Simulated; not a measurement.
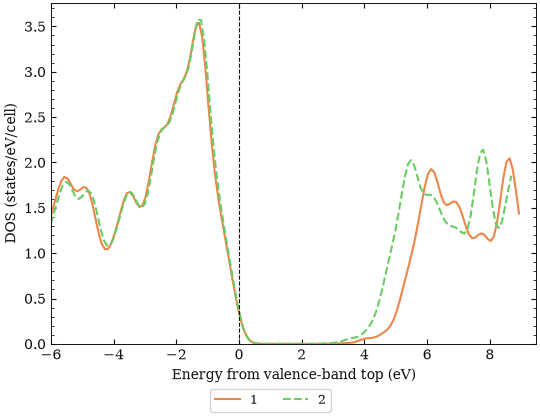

Total densities of states of AlGaN2, space group P3m1 (No. 156), 4 atoms in the cell (a = 3.145 Å, c = 5.097 Å (hexagonal axes)), by two methods on the same cell. The DOS curves are built from the levels of the k mesh with Gaussians 0.55 eV wide, which also blur the band edges; ripples of that width can come from the mesh. Each is counted from its own valence-band top.

Question: Which curve is which? The methods: LDA, r2SCAN.

Answer: 1 is r2SCAN; 2 is LDA. r2SCAN gives a gap of 3.37 eV and LDA gives a gap of 2.89 eV.

Settings. r2SCAN: built-in PAW, no spin polarisation, no spin-orbit coupling, 10×10×5 k mesh, 500 eV cutoff, Fermi-Dirac smearing of 0.05 eV. LDA: built-in PAW, no spin polarisation, no spin-orbit coupling, 10×10×5 k mesh, 420 eV cutoff, Fermi-Dirac smearing of 0.05 eV.

Gaps are the smallest over all k points computed. The cell is at −5 GPa in LDA and −0 GPa in r2SCAN. The PAW data sets were made with another functional. LDA, GGA and most meta-GGA functionals understate gaps. The cell comes from a database of computed structures, and whether it is the stable form of this composition wasn't checked.

Wall times with 4 atoms in the input: LDA band structure, 8.6 s; r2SCAN band structure, 15 s. They ran on one thread of Intel Xeon at 2.3 GHz. Launch command: `dft run input.yaml --threads 1 --pin off --max-ram 3584MiB --backend cpu --events-out ev --progress --plain --runs-dir out`. Each time covers all that its run computed. The hosts were shared, and the program was a development build.
